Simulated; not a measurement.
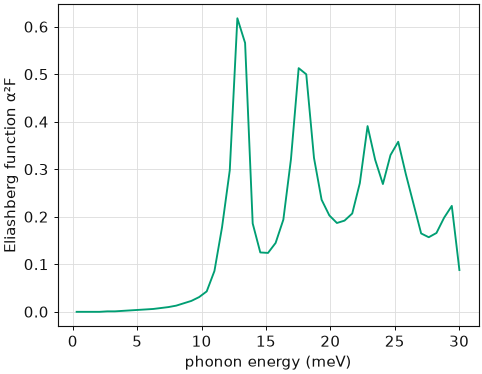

The picture above shows the Eliashberg function α²F against phonon energy for NbRh, space group P4/mmm (No. 123).

Cell as given: a = 2.864 Å, b = 2.864 Å, c = 3.870 Å, α = 90.00°, β = 90.00°, γ = 90.00°; 2 atoms.

Method: plane-wave density functional theory, PAW datasets, Methfessel-Paxton smearing 0.2 eV: Eliashberg function alpha2F from a displaced supercell, averaged over each step of the axis. Level: PBE, no spin polarisation.

```json
{"setting": "PAW set", "value": "soft_2"}
{"setting": "wave cutoff", "value": "420 eV"}
{"setting": "k mesh", "value": "12×12×10"}
{"setting": "supercell", "value": "(2, 2, 2)"}
{"setting": "fine mesh", "value": "24×24×20"}
```

Where are the peaks of the Eliashberg function, and where does it end?

The strongest peak lies near 12.8 meV, with others near 17.5, 22.9 and 25.3 meV; the spectrum ends near 30.3 meV.

Note: not converged in the fine mesh; small supercell, couplings not converged in it.

Cost: the PBE phonon run behind this took 2.9 min on 8 threads of Arm Neoverse V1, with a peak memory of 3.2 GiB. Command: `dft run input.yaml --threads 8 --pin off --max-ram 15360MiB --backend cpu --events-out ev --progress --plain --runs-dir out`. The host was shared with other jobs. The program was a development build.
